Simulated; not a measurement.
System: SiGe, space group P6_3mc (No. 186).

The given structure:
```
CELL_PARAMETERS angstrom
-1.95223 -3.38135 0.00000
1.95223 -3.38135 0.00000
0.00000 0.00000 12.90157
ATOMIC_POSITIONS crystal
Si 0.33333 0.33333 0.09355
Si 0.33333 0.33333 0.59355
Si 0.66667 0.66667 0.84355
Si 0.66667 0.66667 0.34355
Ge 0.33333 0.33333 0.90645
Ge 0.33333 0.33333 0.40645
Ge 0.66667 0.66667 0.65645
Ge 0.66667 0.66667 0.15645
```

Method: rigid slide of a crystal across a plane by tilting cell vector c, one fault a cell, unrelaxed, by plane-wave density functional theory with PAW datasets, free energies less that of the undisturbed cell; scalar-relativistic. Level: PBEsol, no spin polarisation.

```
          setting                                       value
      wave cutoff                                      420 eV
           k mesh                                     10×10×3
      occupations                                    Gaussian
   smearing width                                     0.03 eV
          k shift                      (0, 0, 0) (mesh steps)
            start                                    as given
height of the cut               0 (fraction of cell vector c)
      slip vector  (1, 1) (multiples of cell vectors a and b)
```

Predict the fault energy and shear traction against slip. The slip takes the values 0.0000, 0.0833, 0.1667, 0.2500, 0.3333, 0.4167, 0.5000, 0.5833, 0.6667, 0.7500, 0.8333, 0.9167.

The highest fault energy among the points, a lower bound to the barrier to rigid slip along this vector, is 1780 mJ/m² at slip 0.667; a local minimum of 1510 mJ/m² at slip 0.5 lies on this line, which needn't make it a metastable fault. The shear traction goes from 0.00 GPa at slip 0.0000 to −6.27 GPa at 0.9167, not monotonically, with a high of 12.22 GPa at 0.1667 and a low of −12.94 GPa at 0.8333. The spacing at cut is 2.41 Å.

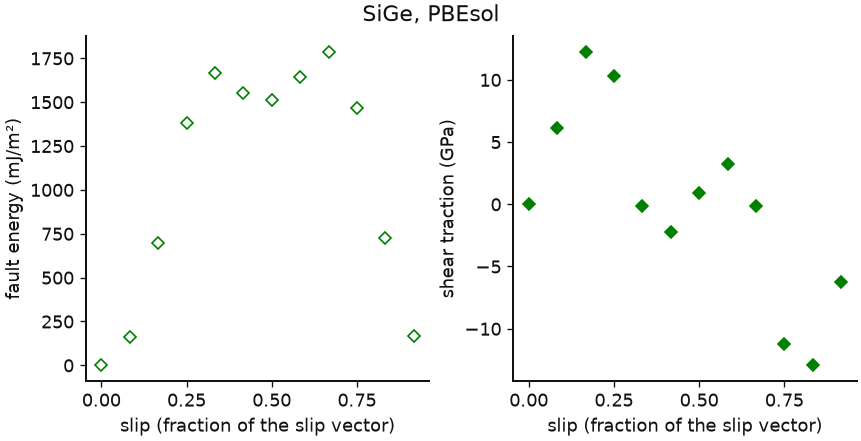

Note: gap closes along the scan on a mesh chosen for the insulator; narrow smearing for a metal; odd k mesh can miss points on the zone edge; reference crystal is not relaxed.

Run times: 12 of the runs behind this (PBEsol single point; inputs of 8 atoms) took 14 to 40 s of wall time each (median 29 s), on 2 threads of Intel Xeon Platinum 8259CL (Skylake/Cascade Lake). Launch command: `dft run input.yaml --threads 2 --pin off --max-ram 5120MiB --backend cpu --events-out ev --progress --plain --runs-dir out`. The hosts were shared with other jobs. The program was a development build.
